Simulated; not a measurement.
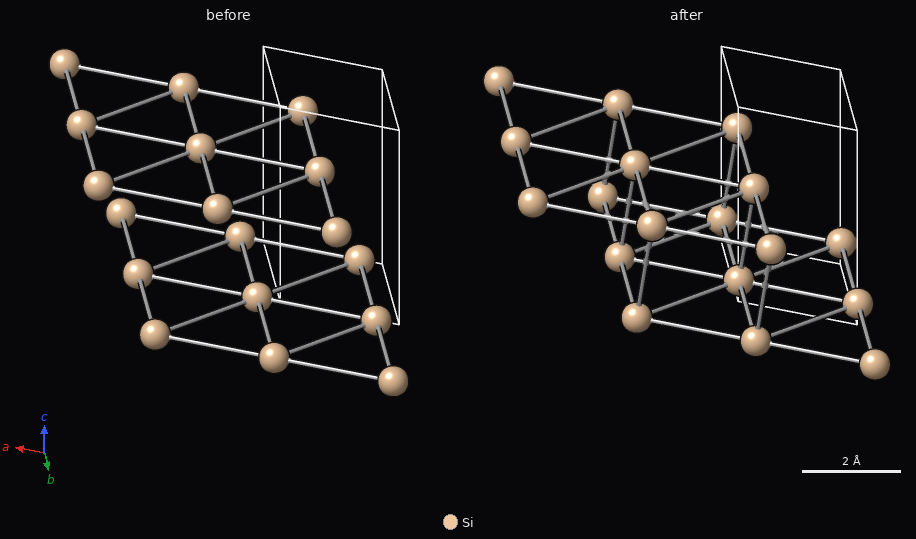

The structure of a crystal of Si (set up in P-1) before (left) and after (right) a relaxation, at one scale.

The picture is a ball-and-stick view of the cell of the calculation, repeated 3 × 3 × 1 with one cell outlined, seen from a free direction.

Theory: DFT LDA, scalar-relativistic, plane waves, PAW. (plane-wave cutoff 420 eV; k-point mesh 12 × 12 × 8; occupations gaussian; smearing width 0.15 eV; no spin polarisation; atoms relaxed in a fixed cell; force threshold 0.01 eV/Å; at most 80 steps)

What changed between the two?

Answer. After 6 accepted moves (8 points after the start) the energy has fallen by 869 meV per atom. The largest force component goes from 6.8 to 0.00081 eV/Å. 2 steps only repeated the SCF at the same geometry. The largest moves, 0.60 Å, are those of Si atoms. The cell stays as it was. Near-neighbour distances that change, for instance: Si–Si 2.206 → 3.214 Å, Si–Si 2.427 → 3.429 Å, Si–Si 3.217 → 2.304 Å, Si–Si 2.049 → 2.304 Å. Near contacts open, among them: Si–Si (2.21 → 3.21 Å). The space group (tolerance 0.01 Å) goes from P-1 (No. 2) to P2_1/m (No. 11). Cost: 31 s on 2 threads of Arm Neoverse V2, with other jobs on the host, peak memory 0.42 GiB.
